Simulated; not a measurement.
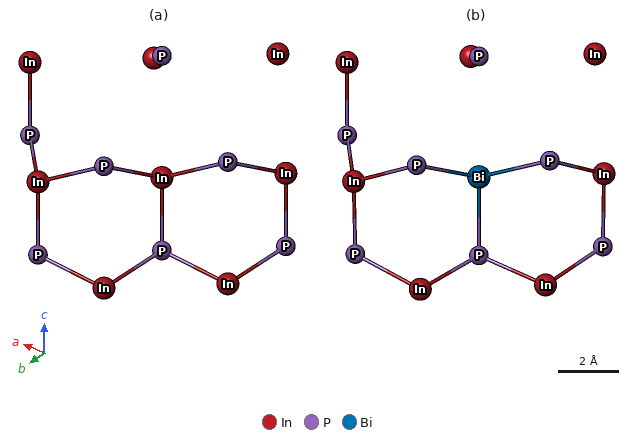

Left: perfect InP. Right: the same region with one point defect, after relaxing the atoms in a supercell of 48 sites. The picture is a ball-and-stick view of the atoms within 6.0 Å of one point, in a slice 3.4 Å thick across the line of sight, seen from a free direction.

Method: DFT PBE, scalar-relativistic, plane waves, PAW. Settings: plane-wave cutoff 420 eV; k-point mesh 3 × 3 × 3; occupations gaussian; smearing width 0.01 eV; no spin polarisation. The cell is small and the k-mesh coarse, so the numbers are rough. The axes drawn are those of the host's conventional cell.

What kind of defect was made?

Answer. An indium atom is replaced by bismuth.

The charge state of the cell is 0.

How does the lattice respond?

Answer. In the host the In atom has 4 P at 2.58 to 2.59 Å; the Bi atom ends with 4 P at 2.77 to 2.78 Å. Of the host's atoms, a phosphorus atom moves furthest from its site, by 0.19 Å. Relaxing the atoms from the host's sites lowers the energy by 0.62 eV. At a tolerance of 0.02 Å the relaxed supercell has space group R3.

Wall time of the runs with 48 atoms in the input, where recorded: PBE single point, 3.5 min; PBE relaxation, 14 min. They ran on 4 threads of Arm Neoverse N1. The times give a sense of scale, and aren't a controlled comparison. The machines were shared, and the program was a development build.
